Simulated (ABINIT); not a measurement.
# Geometry relaxation of SiC (part 1 of 3)

The run: geometry relaxation of SiC (4 atoms in the cell). Method and program: Kohn-Sham DFT of a periodic cell, PBEsol, JTH PAW PBE v2.0, no spin polarisation (ABINIT 10.8.3).

The structure derives from an entry of the Crystallography Open Database.

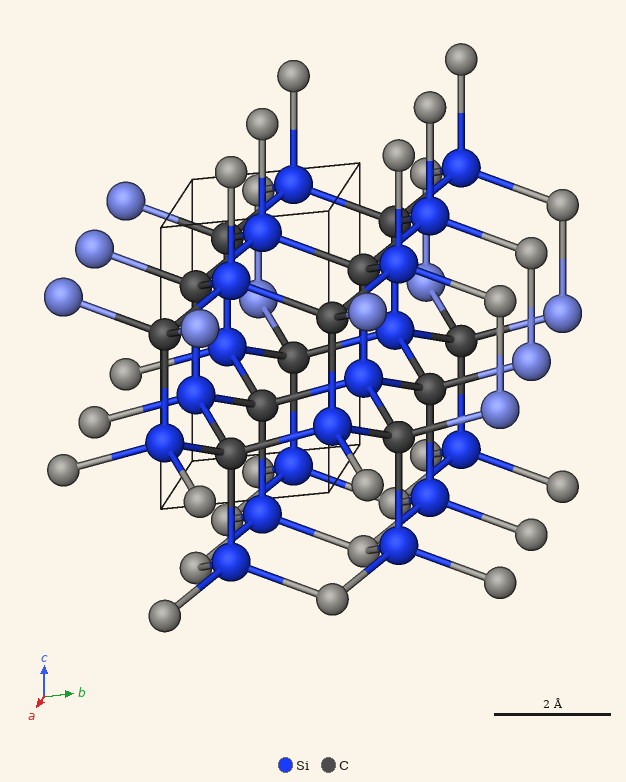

**Figure 1.** The structure as given in the input (ball-and-stick view of the cell of the calculation, repeated 3 × 2 × 1, seen slightly off an axis; neighbours outside the cell are drawn fainter).

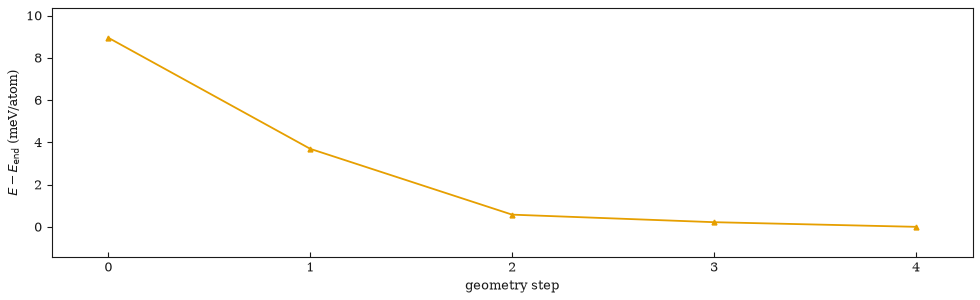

**Figure 2.** Progress of the relaxation, step by step (steps are counted from 0).

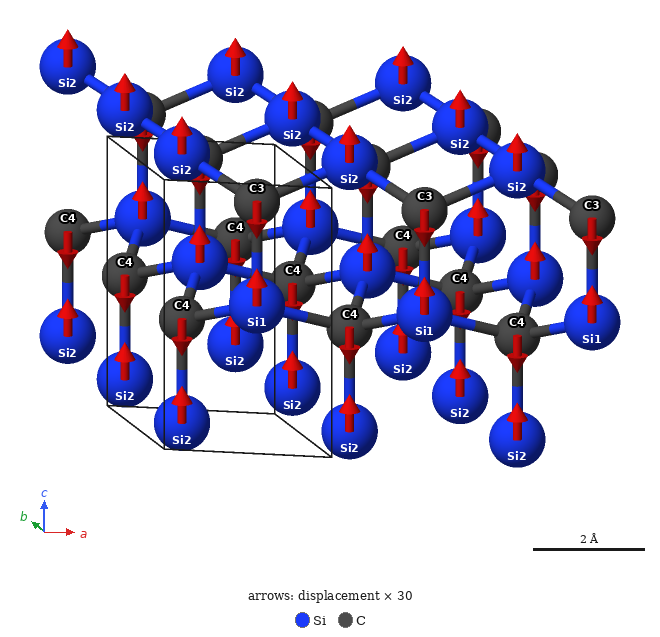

**Figure 3.** The starting structure with the displacements as red arrows, magnified 30 times (ball-and-stick view of the cell of the calculation, repeated 3 × 3 × 1, seen slightly off an axis). The largest moves relative to the cell, 0.023 Å, are those of Si1, Si2, C3 and C4. By element the largest moves are Si 0.023 Å, C 0.023 Å. Cell: a = b 3.076 → 3.074 Å (−0.1 %), c 5.048 → 5.045 Å (−0.1 %). Volume −0.2 %. Among the contacts that change: Si1–C3 1.943 → 1.896 Å, Si1–C4 1.868 → 1.882 Å. The space group stays P6_3mc (No. 186). The energy falls by 8.9 meV per atom in 4 geometry steps. Largest force component: 0.74 eV/Å at the start, 0.00063 eV/Å at the end. (Atoms are counted from 1 in the order of the input.)

The input that produced these results follows, with the program's output.

Input file
```
# Pseudopotentials
pp_dirpath "./"
pseudos "Si.GGA_PBE-JTH.xml, C.GGA_PBE-JTH.xml"

# Structure
acell 3.076 3.076 5.048 Angstrom
rprim
     1.0000000000     0.0000000000     0.0000000000
    -0.5000000000     0.8660254038     0.0000000000
     0.0000000000     0.0000000000     1.0000000000
ntypat 2
znucl 14 6
natom 4
typat 1 1 2 2
xred
     0.6666666667     0.3333333333     0.5000000000
     0.3333333333     0.6666666667     0.0000000000
     0.6666666667     0.3333333333     0.8850000000
     0.3333333333     0.6666666667     0.3850000000
chkprim 0
chksymtnons 0
tolsym 1.0e-6

# Plane-wave basis
ecut 19.0
pawecutdg 38.0
pawxcdev 0
pawovlp -1

# k points
kptopt 1
ngkpt 10 10 5
nshiftk 1
shiftk 0.0 0.0 0.0

# Exchange and correlation
ixc -116133

# Bands and occupations
nband 12
occopt 3
tsmear 0.05 eV

# SCF cycle
nstep 100
tolvrs 1.0e-9

# Output
iomode 3
prtwf 0
prtden 0
prteig 0
prtebands 0
enunit 1

# Relaxation
ionmov 2
ntime 60
tolmxf 5.0e-5
optcell 2
dilatmx 1.08
ecutsm 0.5
```

Command:
```bash
abinit run.abi > log 2>&1
```

Output
```
.Version 10.8.3 of ABINIT
 Symmetries : space group P6_3 m c (#186); Bravais hP (primitive hexag.)
================================================================================
 Values of the parameters that define the memory need of the present run
     intxc =       0    ionmov =       2      iscf =      17    lmnmax =       8
     lnmax =       4     mgfft =      45  mpssoang =       2    mqgrid =    3001
     natom =       4  nloc_mem =       2    nspden =       1   nspinor =       1
    nsppol =       1      nsym =      12    n1xccc =       1    ntypat =       2
    occopt =       3   xclevel =       2
       mpw =        1410          nfft =       32805          nkpt =          42
 PAW method is used; the additional fine FFT grid is defined by:
   mgfftf=        60    nfftf =     77760
================================================================================
================================================================================

--------------------------------------------------------------------------------
------------- Echo of variables that govern the present computation ------------
--------------------------------------------------------------------------------
 -outvars: echo values of preprocessed input variables --------
            acell      5.8127975633E+00  5.8127975633E+00  9.5393374836E+00 Bohr
              amu      2.80855000E+01  1.20110000E+01
          chkprim           0
      chksymtnons           0
          dilatmx      1.08000000E+00
             ecut      1.90000000E+01 Hartree
           ecutsm      5.00000000E-01 Hartree
           enunit           1
           ionmov           2
              ixc     -116133
         kptrlatt       10    0    0      0   10    0      0    0    5
          kptrlen      4.76966874E+01
            natom           4
            nband          12
            ngfft          27      27      45
          ngfftdg          36      36      60
             nkpt          42
            nstep         100
             nsym          12
            ntime          60
           ntypat           2
           occopt           3
          optcell           2
        pawecutdg      3.80000000E+01 Hartree
          pawovlp     -1.0000000000E+00
         pawxcdev           0
           prtden           0
        prtebands           0
           prteig           0
            prtwf           0
            rprim      1.0000000000E+00  0.0000000000E+00  0.0000000000E+00
                      -5.0000000000E-01  8.6602540380E-01  0.0000000000E+00
                       0.0000000000E+00  0.0000000000E+00  1.0000000000E+00
          spgroup         186
           tolsym      1.00000000E-06
           tolvrs      1.00000000E-09
           tsmear      1.83746611E-03 Hartree
            typat      1  1  2  2
           useylm           1
           xangst      1.5380000000E+00  8.8796471403E-01  2.5240000000E+00
                      -2.8748683756E-17  1.7759294281E+00  0.0000000000E+00
                       1.5380000000E+00  8.8796471403E-01  4.4674800000E+00
                      -2.8748683756E-17  1.7759294281E+00  1.9434800000E+00
            xcart      2.9063987816E+00  1.6780101190E+00  4.7696687418E+00
                      -5.4327138779E-17  3.3560202380E+00  0.0000000000E+00
                       2.9063987816E+00  1.6780101190E+00  8.4423136730E+00
                      -5.4327138779E-17  3.3560202380E+00  3.6726449312E+00
             xred      6.6666666667E-01  3.3333333333E-01  5.0000000000E-01
                       3.3333333333E-01  6.6666666667E-01  0.0000000000E+00
                       6.6666666667E-01  3.3333333333E-01  8.8500000000E-01
                       3.3333333333E-01  6.6666666667E-01  3.8500000000E-01
            znucl       14.00000    6.00000

================================================================================

 chkinp: Checking input parameters for consistency.

================================================================================
== DATASET  1 ==================================================================

--- !DatasetInfo
iteration_state: {dtset: 1, }
dimensions: {natom: 4, nkpt: 42, mband: 12, nsppol: 1, nspinor: 1, nspden: 1, mpw: 1410, }
cutoff_energies: {ecut:  19.0, pawecutdg:  38.0, }
electrons: {nelect:   1.60000000E+01, charge:   0.00000000E+00, occopt:   3.00000000E+00, tsmear:   1.83746611E-03, }
meta: {optdriver: 0, ionmov: 2, optcell: 2, iscf: 17, paral_kgb: 0, }
...

 Real(R)+Recip(G) space primitive vectors, cartesian coordinates (Bohr,Bohr^-1):
 R(1)=  5.8127976  0.0000000  0.0000000  G(1)=  0.1720342  0.0993240  0.0000000
 R(2)= -2.9063988  5.0340304  0.0000000  G(2)=  0.0000000  0.1986480  0.0000000
 R(3)=  0.0000000  0.0000000  9.5393375  G(3)=  0.0000000  0.0000000  0.1048291
 Unit cell volume ucvol=  2.7913818E+02 bohr^3
 Angles (23,13,12)=  9.00000000E+01  9.00000000E+01  1.20000000E+02 degrees

 Coarse grid specifications (used for wave-functions):

 getcut: wavevector=  0.0000  0.0000  0.0000  ngfft=  27  27  45
         ecut(hartree)=     22.162   => boxcut(ratio)=   2.11276

 Fine grid specifications (used for densities):

 getcut: wavevector=  0.0000  0.0000  0.0000  ngfft=  36  36  60
         ecut(hartree)=     44.323   => boxcut(ratio)=   2.06651

--- Pseudopotential description ------------------------------------------------
- pspini: atom type   1  psp file is ./Si.GGA_PBE-JTH.xml
 Pseudopotential format is: paw10
 basis_size (lnmax)=  4 (lmn_size=  8), orbitals=   0   0   1   1
 Spheres core radius: rc_sph= 1.90944987
 Shapefunction is BESSEL type: shapef(r,l)=aa(1,l)*jl(q(1,l)*r)+aa(2,l)*jl(q(2,l)*r)
 Radius for shape functions =  1.60149249
 Compensation charge density is not taken into account in XC energy/potential

- pspini: atom type   2  psp file is ./C.GGA_PBE-JTH.xml
 Pseudopotential format is: paw10
 basis_size (lnmax)=  4 (lmn_size=  8), orbitals=   0   0   1   1
 Spheres core radius: rc_sph= 1.50736703
 Shapefunction is SIN type: shapef(r)=[sin(pi*r/rshp)/(pi*r/rshp)]**2
 Radius for shape functions =  1.30052589
 Compensation charge density is not taken into account in XC energy/potential

   2.91409616E+02                                ecore*ucvol(ha*bohr**3)
--------------------------------------------------------------------------------

================================================================================

=== [ionmov= 2] Broyden-Fletcher-Goldfarb-Shanno method (forces)
================================================================================

--- Iteration: ( 1/60) Internal Cycle: (1/1)
--------------------------------------------------------------------------------

---SELF-CONSISTENT-FIELD CONVERGENCE--------------------------------------------

--- !BeginCycle
iteration_state: {dtset: 1, itime: 1, icycle: 1, }
solver: {iscf: 17, nstep: 100, nline: 4, wfoptalg: 10, }
tolerances: {tolvrs: 1.00E-09, }
...

     iter   Etot(hartree)      deltaE(h)  residm     nres2
 ETOT  1  -19.539084940579    -1.954E+01 7.099E-02 3.521E+01
 ETOT  2  -19.460648869377     7.844E-02 1.058E-02 3.324E+00
 ETOT  3  -19.456296863890     4.352E-03 2.985E-03 4.537E-01
 ETOT  4  -19.455986116276     3.107E-04 7.591E-04 3.635E-03
 ETOT  5  -19.456021485576    -3.537E-05 3.190E-04 8.103E-04
 ETOT  6  -19.456029566644    -8.081E-06 3.210E-04 3.711E-05
 ETOT  7  -19.456030719500    -1.153E-06 1.935E-04 4.386E-06
 ETOT  8  -19.456030946526    -2.270E-07 1.436E-04 4.720E-07
 ETOT  9  -19.456031005057    -5.853E-08 7.259E-05 2.420E-08
 ETOT 10  -19.456031018863    -1.381E-08 5.040E-05 2.551E-08
 ETOT 11  -19.456031022129    -3.266E-09 2.652E-05 1.059E-09
 ETOT 12  -19.456031022990    -8.612E-10 2.172E-05 1.415E-09
 ETOT 13  -19.456031023208    -2.182E-10 1.363E-05 4.412E-11

 At SCF step   13       nres2   =  4.41E-11 < tolvrs=  1.00E-09 =>converged.

 Cartesian components of stress tensor (hartree/bohr^3)
  sigma(1 1)= -4.83429813E-05  sigma(3 2)=  0.00000000E+00
  sigma(2 2)= -4.83429814E-05  sigma(3 1)=  0.00000000E+00
  sigma(3 3)=  1.13651437E-04  sigma(2 1)=  0.00000000E+00

--- !ResultsGS
iteration_state: {dtset: 1, itime: 1, icycle: 1, }
comment   : Summary of ground state results
lattice_vectors:
- [  5.8127976,   0.0000000,   0.0000000, ]
- [ -2.9063988,   5.0340304,   0.0000000, ]
- [  0.0000000,   0.0000000,   9.5393375, ]
lattice_lengths: [   5.81280,    5.81280,    9.53934, ]
lattice_angles: [ 90.000,  90.000, 120.000, ] # degrees, (23, 13, 12)
lattice_volume:   2.7913818E+02
convergence: {deltae: -2.182E-10, res2:  4.412E-11, residm:  1.363E-05, diffor: null, }
etotal    :  -1.94560310E+01
entropy   :   0.00000000E+00
fermie    :   3.35288164E-01
cartesian_stress_tensor: # hartree/bohr^3
- [ -4.83429813E-05,   0.00000000E+00,   0.00000000E+00, ]
- [  0.00000000E+00,  -4.83429814E-05,   0.00000000E+00, ]
- [  0.00000000E+00,   0.00000000E+00,   1.13651437E-04, ]
pressure_GPa:  -1.6638E-01
xred      :
- [  6.6667E-01,   3.3333E-01,   5.0000E-01, Si]
- [  3.3333E-01,   6.6667E-01,   0.0000E+00, Si]
- [  6.6667E-01,   3.3333E-01,   8.8500E-01,  C]
- [  3.3333E-01,   6.6667E-01,   3.8500E-01,  C]
cartesian_forces: # hartree/bohr
- [ -0.00000000E+00,  -0.00000000E+00,   1.44189764E-02, ]
- [ -0.00000000E+00,  -0.00000000E+00,   1.44189764E-02, ]
- [ -0.00000000E+00,  -0.00000000E+00,  -1.44189764E-02, ]
- [ -0.00000000E+00,  -0.00000000E+00,  -1.44189764E-02, ]
force_length_stats: {min:   1.44189764E-02, max:   1.44189764E-02, mean:   1.44189764E-02, }
...

 Integrated electronic density in atomic spheres:
 ------------------------------------------------
 Atom  Sphere_radius  Integrated_density
    1        1.90945          1.66556595
    2        1.90945          1.66556595
    3        1.50737          2.56002960
    4        1.50737          2.56002960

---OUTPUT-----------------------------------------------------------------------
```

The PBEsol cell relaxation behind this (4 atoms in its input) needed 1.9 min on one thread of Arm Neoverse V2. The host was shared, so the time is rough.
